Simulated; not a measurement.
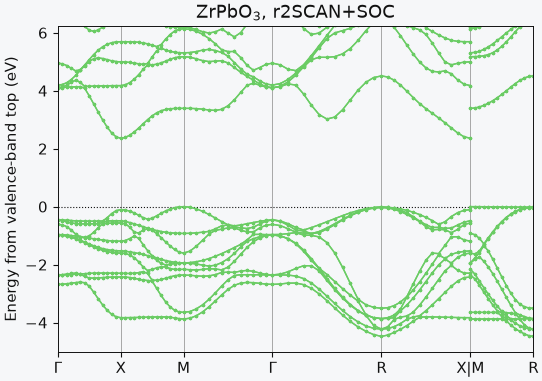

Band structure. Energies are counted from the top of the valence band.

### Which Bravais lattice do the labels of the path belong to?

A simple cubic lattice: the path Γ–X–M–Γ–R–X|M–R runs through the special points of its Brillouin zone.

Structure: cubic perovskite-type ZrPbO₃, space group Pm-3m, 5 atoms in the cell; cubic a = 4.209 Å.

Level of theory: r2SCAN, built-in PAW, spin-orbit coupling, no magnetisation, 5×5×5 k mesh, 500 eV cutoff, Fermi-Dirac smearing of 0.05 eV.

### Read off the fundamental gap and say whether it is direct.

The material is gapped. The gap along this path is 2.36 eV and indirect, from the valence-band top at M to the conduction-band bottom at X; the smallest direct gap is 2.46 eV, at X. At R the top valence band lies only 0.02 eV lower.

### How much do the top valence band and the lowest conduction band disperse along the path?

The top valence band spans 0.8 eV and the lowest conduction band 2.2 eV.

The PAW data sets were made with another functional. LDA, GGA and most meta-GGA functionals understate gaps. The cell is at −6 GPa in this functional. ZrPbO3 is cubic only at high temperature; at room temperature it is distorted.

Timing: a run of the r2SCAN band structure with spin-orbit coupling behind this (5 atoms in its input) took 85 s on one thread of Intel Xeon at 2.3 GHz, with a peak memory of 0.86 GiB. The command was `dft run input.yaml --threads 1 --pin off --max-ram 3584MiB --backend cpu --events-out ev --progress --plain --runs-dir out`. The host was shared, and the program was a development build.
